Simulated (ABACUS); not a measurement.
## Energy of PbSe along an even scaling of the cell

System: PbSe (2 atoms in the cell).
Method: Kohn-Sham DFT of a periodic cell, r2SCAN, SG15 ONCV 1.2 PBE, no spin polarisation (ABACUS 3.10.1).

The 7 runs differ only in the geometry, by an even scaling of the cell at fixed fractional positions. The structure derives from an entry of the Crystallography Open Database.

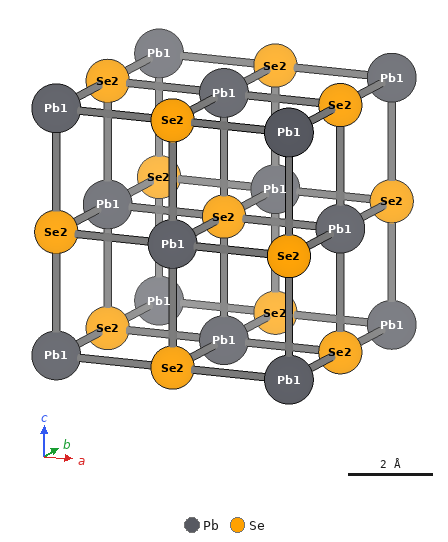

Figure 1. The structure of run 4 (ball-and-stick view of the cell 4 times as large as that of the calculation, set on its symmetry axes, seen slightly off an axis; atoms are numbered from 1 in the order of the input). An atom can appear more than once, as a periodic image.

**The input of run 4**
```
INPUT_PARAMETERS
suffix              PbSe
calculation         scf
basis_type          pw
pseudo_dir          ./
symmetry            1
dft_functional      MGGA_X_R2SCAN+MGGA_C_R2SCAN
ecutwfc             101
pseudo_rcut         7
nspin               1
nbands              14
ks_solver           dav
smearing_method     fd
smearing_sigma      0.00367493
scf_thr             1e-08
scf_nmax            100
mixing_type         broyden
mixing_beta         0.7
cal_force           1
cal_stress          1
mixing_tau          1
kpar                4
```

**File STRU of run 4**
```
ATOMIC_SPECIES
Pb 207.2000 Pb_ONCV_PBE-1.2.upf
Se 78.9710 Se_ONCV_PBE-1.2.upf

LATTICE_CONSTANT
1.8897261246

LATTICE_VECTORS
0.0000000000 3.0606500000 3.0606500000
3.0606500000 0.0000000000 3.0606500000
3.0606500000 3.0606500000 0.0000000000

ATOMIC_POSITIONS
Direct

Pb
0.0
1
0.0000000000 0.0000000000 0.0000000000 1 1 1

Se
0.0
1
0.5000000000 0.5000000000 0.5000000000 1 1 1
```

**File KPT of run 4**
```
K_POINTS
0
Gamma
5 5 5 0 0 0
```

Command:
```bash
OMP_NUM_THREADS=1 mpirun -np 4 abacus > log
```

Lattice vectors (Å) and fractional positions of run 4:
```
   0.000000    3.060650    3.060650
   3.060650    0.000000    3.060650
   3.060650    3.060650    0.000000
Pb  0.000000  0.000000  0.000000
Se  0.500000  0.500000  0.500000
```

Run 2 differs from it as follows:
```diff
-0.0000000000 3.0606500000 3.0606500000
-3.0606500000 0.0000000000 3.0606500000
-3.0606500000 3.0606500000 0.0000000000
+0.0000000000 3.0192847941 3.0192847941
+3.0192847941 0.0000000000 3.0192847941
+3.0192847941 3.0192847941 0.0000000000
```

**Results, with one run withheld**

| run | volume per atom (Å³) | free energy per atom, from the lowest run given (meV) | pressure (GPa) | gap on the mesh (eV) |
| --- | --- | --- | --- | --- |
| 1 | 26.951 | 25.34 | 4.41 | 1.32 |
| 2 | 27.524 | ? | ? | ? |
| 3 | 28.097 | 3.90 | 1.68 | 1.37 |
| 4 | 28.671 | 0.00 | 0.52 | 1.39 |
| 5 | 29.244 | 0.04 | −0.52 | 1.42 |
| 6 | 29.818 | 3.60 | −1.45 | 1.44 |
| 7 | 30.391 | 10.33 | −2.29 | 1.46 |

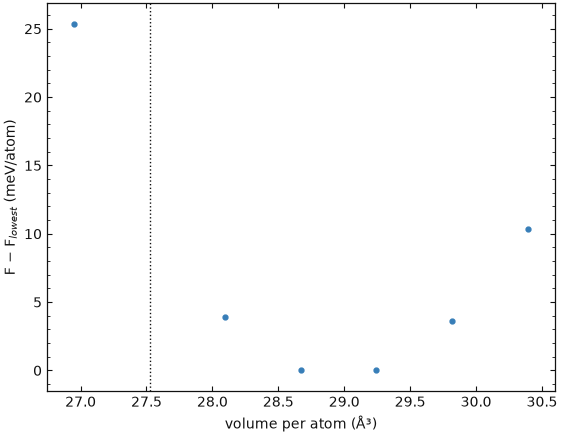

Figure 2. Free energy per atom of the runs given; the dotted line marks run 2.

Estimate the energy of run 2 from the others.

A cubic polynomial in V^(−2/3) (the Birch–Murnaghan form), fitted to the 6 runs given, misses them by under 0.01 meV per atom. With x = V^(−2/3) − 0.10637 Å⁻², it reads F = −0.35846 + 578.99 x + 9.517e+05 x² + 2.1612e+06 x³ (meV per atom). At run 2 it gives 12.18 meV per atom, and the run itself gives 12.18. The slope of the fit gives a pressure −dF/dV of 2.97 GPa there, and the run prints 2.97 GPa. The fit has its minimum at 28.949 Å³ per atom, where V d²F/dV² gives 52.6 GPa: the bulk modulus at this level, since symmetry fixes the shape and the positions. The gap on the mesh goes, without turning, from 1.32 eV in run 1 to 1.46 eV in run 7; run 2 has 1.34 eV. These are gaps of this functional on this mesh, which can miss the band edges; they aren't the measured gap.

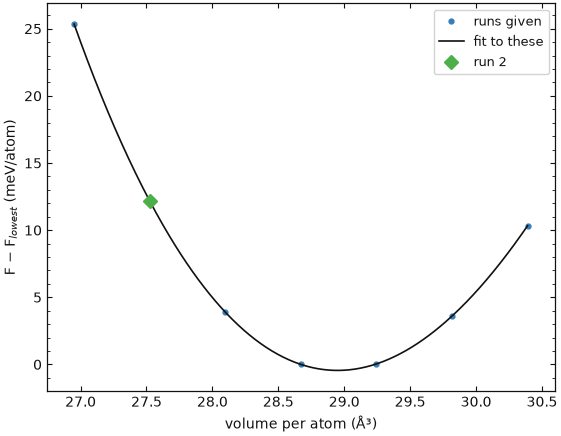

Figure 3. The fit and the withheld run.

**Some lines of the output (run 2)**
```
[...]
                          Volume (Bohr^3) = 371.483
                             Volume (A^3) = 55.048
 E_Fermi        0.6641097669         9.0356769279
 E_Fermi        0.6899155455         9.3867825576
 E_Fermi        0.6869878505         9.3469492241
 E_Fermi        0.6910158420         9.4017528598
 E_Fermi        0.6911674056         9.4038149886
 E_Fermi        0.6908914948         9.4000610295
 E_KS(sigma->0) -131.2566853663      -1785.8388215745
 E_Fermi        0.6908888285         9.4000247526
 final etot is -1785.8388217 eV
 EFERMI = 9.4000247526 eV
 TOTAL-PRESSURE: 29.749791 KBAR
 !FINAL_ETOT_IS -1785.8388217329202234 eV
```

Notes: Spin–orbit coupling is left out, which matters for Pb.

Run times: 7 timed runs behind this (r2SCAN equation of state; inputs of 2 atoms) took 34 to 46 s of wall time each (median 39 s), on 4 MPI ranks of Intel Xeon Platinum 8375C (Ice Lake). The hosts were shared, so the times are rough.
